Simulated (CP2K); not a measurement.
Ca₂AsI: single-point calculation

Ca₂AsI (4 atoms in the cell), computed with with the settings of its input (CP2K 2026.2).

The structure derives from an entry of the Crystallography Open Database. The geometry comes from this level: r2SCAN. It belongs to a series of runs on one base structure; here: ELECTRONIC_TEMPERATURE = 3000.

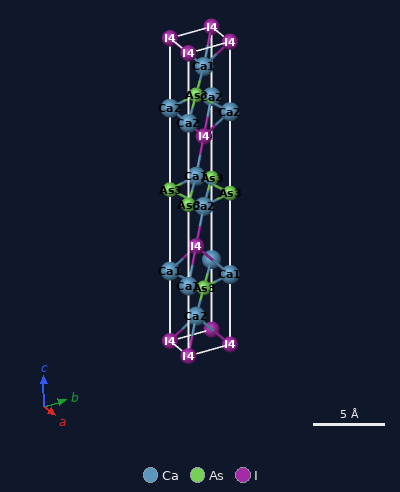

The structure as given in the input (ball-and-stick view of the cell 3 times as large as that of the calculation, set on its symmetry axes, seen slightly off an axis; atoms are numbered from 1 in the order of the input). An atom can appear more than once, as a periodic image.

Input file:
```
&GLOBAL
 PROJECT run
 RUN_TYPE ENERGY_FORCE
 PRINT_LEVEL LOW
&END GLOBAL
&FORCE_EVAL
 METHOD QS
 STRESS_TENSOR ANALYTICAL
 &DFT
  BASIS_SET_FILE_NAME BASIS_MOLOPT
  POTENTIAL_FILE_NAME GTH_POTENTIALS
  &QS
   EXTRAPOLATION USE_GUESS
  &END QS
  &MGRID
   CUTOFF 500
   REL_CUTOFF 50
  &END MGRID
  &XC
   &XC_FUNCTIONAL PBE
   &END XC_FUNCTIONAL
  &END XC
  &KPOINTS
   SCHEME MONKHORST-PACK 5 5 5
   SYMMETRY F
   FULL_GRID F
  &END KPOINTS
  &SCF
   ADDED_MOS 10
   EPS_SCF 1e-6
   MAX_SCF 80
   &DIAGONALIZATION
   &END DIAGONALIZATION
   &MIXING
    METHOD BROYDEN_MIXING
    ALPHA 0.3
   &END MIXING
   &SMEAR
    METHOD FERMI_DIRAC
    ELECTRONIC_TEMPERATURE [K] 3000
   &END SMEAR
   &PRINT
    &ITERATION_INFO
    &END ITERATION_INFO
   &END PRINT
  &END SCF
  &PRINT
   &BAND_STRUCTURE
    FILE_NAME bands.bs
    ADDED_MOS 6
    &KPOINT_SET
     UNITS B_VECTOR
     SPECIAL_POINT 0.00000000 0.00000000 0.00000000
     NPOINTS 0
    &END KPOINT_SET
    &KPOINT_SET
     UNITS B_VECTOR
     SPECIAL_POINT 0.50000000 0.50000000 0.50000000
     NPOINTS 0
    &END KPOINT_SET
    &KPOINT_SET
     UNITS B_VECTOR
     SPECIAL_POINT 0.81413878 0.18586122 0.50000000
     NPOINTS 0
    &END KPOINT_SET
    &KPOINT_SET
     UNITS B_VECTOR
     SPECIAL_POINT 0.50000000 -0.18586122 0.18586122
     NPOINTS 0
    &END KPOINT_SET
    &KPOINT_SET
     UNITS B_VECTOR
     SPECIAL_POINT 0.50000000 0.00000000 0.00000000
     NPOINTS 0
    &END KPOINT_SET
    &KPOINT_SET
     UNITS B_VECTOR
     SPECIAL_POINT 0.34293061 -0.34293061 0.00000000
     NPOINTS 0
    &END KPOINT_SET
    &KPOINT_SET
     UNITS B_VECTOR
     SPECIAL_POINT 0.65706939 0.00000000 0.34293061
     NPOINTS 0
    &END KPOINT_SET
    &KPOINT_SET
     UNITS B_VECTOR
     SPECIAL_POINT 0.50000000 0.00000000 0.50000000
     NPOINTS 0
    &END KPOINT_SET
    &KPOINT_SET
     UNITS B_VECTOR
     SPECIAL_POINT 0.00000000 0.50000000 0.50000000
     NPOINTS 0
    &END KPOINT_SET
   &END BAND_STRUCTURE
  &END PRINT
 &END DFT
 &SUBSYS
  &CELL
   A 7.87508482 0.00000000 0.00000000
   B 6.65515227 4.21021485 0.00000000
   C 6.65515227 1.92836640 3.74263439
  &END CELL
  &COORD
   SCALED
   Ca 0.23114098 0.23114098 0.23114098
   Ca 0.76885902 0.76885902 0.76885902
   As 0.50000000 0.50000000 0.50000000
   I 0.00000000 0.00000000 0.00000000
  &END COORD
  &KIND Ca
   BASIS_SET DZVP-MOLOPT-SR-GTH
   POTENTIAL GTH-PBE
  &END KIND
  &KIND As
   BASIS_SET DZVP-MOLOPT-SR-GTH
   POTENTIAL GTH-PBE
  &END KIND
  &KIND I
   BASIS_SET DZVP-MOLOPT-SR-GTH
   POTENTIAL GTH-PBE
  &END KIND
 &END SUBSYS
 &PRINT
  &STRESS_TENSOR
  &END STRESS_TENSOR
  &FORCES
  &END FORCES
 &END PRINT
&END FORCE_EVAL
```

Launch command:
```bash
cp2k.psmp -i run.inp
```

The program's output:
```
tjopqu

 CP2K| version string:                                       CP2K version 2026.2
 CP2K|            -lib tblite libvori libbqb
 CP2K| Input file name                                                   run.inp

 GLOBAL| Force Environment number                                              1
 GLOBAL| Cholesky decomposition library                                ScaLAPACK
 GLOBAL| Direct generalized diagonalization requested                          F
 GLOBAL| Matrix multiplication library                                 ScaLAPACK

 GENERATE|  Preliminary Number of Bonds generated:                             0
 GENERATE|  Achieved consistency in connectivity generation.

 *******************************************************************************
 *******************************************************************************
 **                                                                           **
 **     #####                         ##              ##                      **
 **    ##   ##            ##          ##              ##                      **
 **   ##     ##                       ##            ######                    **
 **   ##     ##  ##   ##  ##   #####  ##  ##   ####   ##    #####    #####    **
 **   ##     ##  ##   ##  ##  ##      ## ##   ##      ##   ##   ##  ##   ##   **
 **   ##  ## ##  ##   ##  ##  ##      ####     ###    ##   ######   ######    **
 **    ##  ###   ##   ##  ##  ##      ## ##      ##   ##   ##       ##        **
 **     #######   #####   ##   #####  ##  ##  ####    ##    #####   ##        **
 **           ##                                                    ##        **
 **                                                                           **
 **                                                ... make the atoms dance   **
 **                                                                           **
 **                      J. Chem. Phys. 152, 194103 (2020)                    **
 **                                                                           **
 *******************************************************************************

 TOTAL NUMBERS AND MAXIMUM NUMBERS

  Total number of            - Atomic kinds:                                   3
                             - Atoms:                                          4
                             - Shell sets:                                     4
                             - Shells:                                        22
                             - Primitive Cartesian functions:                 21
                             - Cartesian basis functions:                     58
                             - Spherical basis functions:                     54

  Maximum angular momentum of- Orbital basis functions:                        2
                             - Local part of the GTH pseudopotential:          2
                             - Non-local part of the GTH pseudopotential:      4

 SCF PARAMETERS         Density guess:                                    ATOMIC
                        --------------------------------------------------------
                        max_scf:                                              80
                        max_scf_history:                                       0
                        max_diis:                                              4
                        --------------------------------------------------------
                        eps_scf:                                        1.00E-06
                        eps_scf_history:                                0.00E+00
                        eps_diis:                                       1.00E-01
                        eps_eigval:                                     1.00E-05
                        --------------------------------------------------------
                        level_shift [a.u.]:                             0.000000
                        added MOs                                        10    0
                        --------------------------------------------------------
                        Mixing method:                            BROYDEN_MIXING
                                                charge density mixing in g-space
                        --------------------------------------------------------
                        Smear method:                                FERMI_DIRAC
                        Electronic temperature [K]:                       3000.0
                        Electronic temperature [a.u.]:                  9.50E-03
                        Accuracy threshold:                             1.00E-10
                        --------------------------------------------------------
                        No outer SCF

 Extrapolation method: initial_guess

 Number of electrons:                                                         32
 Number of occupied orbitals:                                                 16
 Number of molecular orbitals:                                                26

 Number of orbital functions:                                                 54
 Number of independent orbital functions:                                     54

 SCF WAVEFUNCTION OPTIMIZATION

  ------------------------------------------------------------------------------
     1 NoMix/Diag. 0.30E+00    1.4     1.82948870       -91.7162946430 -9.17E+01
     2 Broy./Diag. 0.30E+00    2.0     0.11050790       -90.9692876950  7.47E-01
     3 Broy./Diag. 0.30E+00    2.1     0.12147883       -91.2340927610 -2.65E-01
     4 Broy./Diag. 0.30E+00    2.1     0.02345866       -91.4061949650 -1.72E-01
     5 Broy./Diag. 0.30E+00    2.1     0.00999536       -91.4842062744 -7.80E-02
     6 Broy./Diag. 0.30E+00    2.0     0.00259934       -91.4477950042  3.64E-02
     7 Broy./Diag. 0.30E+00    2.1     0.00087540       -91.4332854462  1.45E-02
     8 Broy./Diag. 0.30E+00    2.2     0.00059128       -91.4341996282 -9.14E-04
     9 Broy./Diag. 0.30E+00    2.0     0.00004675       -91.4350248347 -8.25E-04
    10 Broy./Diag. 0.30E+00    2.0     0.00005261       -91.4356768231 -6.52E-04
    11 Broy./Diag. 0.30E+00    2.0     0.00003539       -91.4357485659 -7.17E-05
    12 Broy./Diag. 0.30E+00    2.0     0.00000080       -91.4356866340  6.19E-05

  *** SCF run converged in    12 steps ***

  Electronic density on regular grids:        -31.9999999995        0.0000000005
  Core density on regular grids:               31.9999999964       -0.0000000036
  Total charge density on r-space grids:       -0.0000000031
  Total charge density g-space grids:          -0.0000000031

  Overlap energy of the core charge distribution:               0.00000000000000
  Self energy of the core charge distribution:               -182.90953966620370
  Core Hamiltonian energy:                                     42.01879214491886
  Hartree energy:                                              63.69946348556459
  Exchange-correlation energy:                                -14.24263343919089
  Electronic entropic energy:                                  -0.00176916376102
  Fermi energy:                                                 0.20321249429671

  Total energy:                                               -91.43568663395315
  Total energy (extrapolated to T->0):                        -91.43480205207264

 KPOINTS| Band Structure Calculation
 KPOINTS| Number of k-point sets                                               9
 KPOINTS| Number of added MOs/bands                                            6
 KPOINTS| Number of k-points in set    1                                       1
 KPOINTS| In units of b-vector [2pi/Bohr]
 KPOINTS| Special point     1 not specifi     0.000000     0.000000     0.000000
 KPOINTS| Time for k-point line                                            0.004
 KPOINTS| Number of k-points in set    2                                       1
 KPOINTS| In units of b-vector [2pi/Bohr]
 KPOINTS| Special point     1 not specifi     0.500000     0.500000     0.500000
 KPOINTS| Time for k-point line                                            0.005
 KPOINTS| Number of k-points in set    3                                       1
 KPOINTS| In units of b-vector [2pi/Bohr]
 KPOINTS| Special point     1 not specifi     0.814139     0.185861     0.500000
 KPOINTS| Time for k-point line                                            0.004
 KPOINTS| Number of k-points in set    4                                       1
 KPOINTS| In units of b-vector [2pi/Bohr]
 KPOINTS| Special point     1 not specifi     0.500000    -0.185861     0.185861
 KPOINTS| Time for k-point line                                            0.004
 KPOINTS| Number of k-points in set    5                                       1
 KPOINTS| In units of b-vector [2pi/Bohr]
 KPOINTS| Special point     1 not specifi     0.500000     0.000000     0.000000
 KPOINTS| Time for k-point line                                            0.005
 KPOINTS| Number of k-points in set    6                                       1
 KPOINTS| In units of b-vector [2pi/Bohr]
 KPOINTS| Special point     1 not specifi     0.342931    -0.342931     0.000000
 KPOINTS| Time for k-point line                                            0.005
 KPOINTS| Number of k-points in set    7                                       1
 KPOINTS| In units of b-vector [2pi/Bohr]
 KPOINTS| Special point     1 not specifi     0.657069     0.000000     0.342931
 KPOINTS| Time for k-point line                                            0.004
 KPOINTS| Number of k-points in set    8                                       1
 KPOINTS| In units of b-vector [2pi/Bohr]
 KPOINTS| Special point     1 not specifi     0.500000     0.000000     0.500000
 KPOINTS| Time for k-point line                                            0.004
 KPOINTS| Number of k-points in set    9                                       1
 KPOINTS| In units of b-vector [2pi/Bohr]
 KPOINTS| Special point     1 not specifi     0.000000     0.500000     0.500000
 KPOINTS| Time for k-point line                                            0.004

 ENERGY| Total FORCE_EVAL ( QS ) energy [hartree]            -91.435665295045311

 FORCES| Atomic forces [hartree/bohr]
 FORCES|   Atom     x               y               z               |f|
 FORCES|      1  1.47901166E-03  4.28592506E-04  2.61306135E-04   1.56187321E-03
 FORCES|      2 -1.47901751E-03 -4.28620138E-04 -2.61370037E-04   1.56189702E-03
 FORCES|      3  6.40085107E-09  2.34640859E-08  4.94588479E-08   5.51154412E-08
 FORCES|      4 -5.42489387E-10  4.17200947E-09  1.44447046E-08   1.50449144E-08
 FORCES| Sum     1.21588392E-11  4.31850121E-12  1.70629134E-12
 FORCES| Total atomic force                                       1.30153084E-11

 STRESS| Analytical stress tensor [bar]
 STRESS|                        x                   y                   z
 STRESS|      x        9.50877667781E+03  -3.54019186315E+00  -2.02606849738E+00
 STRESS|      y       -3.54019186315E+00   9.52057891529E+03  -8.06335216887E-01
 STRESS|      z       -2.02606849738E+00  -8.06335216887E-01   9.52119710418E+03
 STRESS| 1/3 Trace                                             9.51685089909E+03
 STRESS| Determinant                                           8.61944847401E+11

 STRESS| Eigenvectors and eigenvalues of the analytical stress tensor [bar]
 STRESS|                        1                   2                   3
 STRESS| Eigenvalues   9.50745417475E+03   9.52131560867E+03   9.52178291386E+03
 STRESS|      x           0.951245912424     -0.294782435445     -0.090744310292
 STRESS|      y           0.266158737552      0.635866846182      0.724453504616
 STRESS|      z           0.155854870063      0.713285826075     -0.683324659147
```

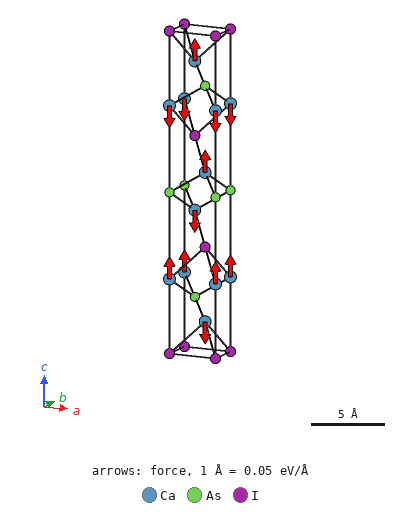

Forces on the atoms as red arrows (ball-and-stick view of the cell 3 times as large as that of the calculation, set on its symmetry axes, seen slightly off an axis). The largest act on Ca1, Ca2 (0.08 eV/Å). Atoms are counted from 1 in the order of the input and aren't labelled in the picture. The geometry is not a stationary point of this energy.

Key numbers:

| quantity | value |
| --- | --- |
| outcome | converged |
| space group (tolerance 0.01 Å) | R-3m (166) |
| electrons treated | 32 |
| free energy | −2488.0912 eV |
| band gap | 1.63 eV |
| pressure | 0.95 GPa |
| largest force (length of the vector) | 0.080 eV/Å |
| hardware | 2 threads of Arm Neoverse V2, 24 GiB of memory available, shared host |
| wall time | 28 s (CPU time 52 s) |
| peak memory | 0.85 GiB |

Notes:

Settings noted for this run: ELECTRONIC_TEMPERATURE = 3000.
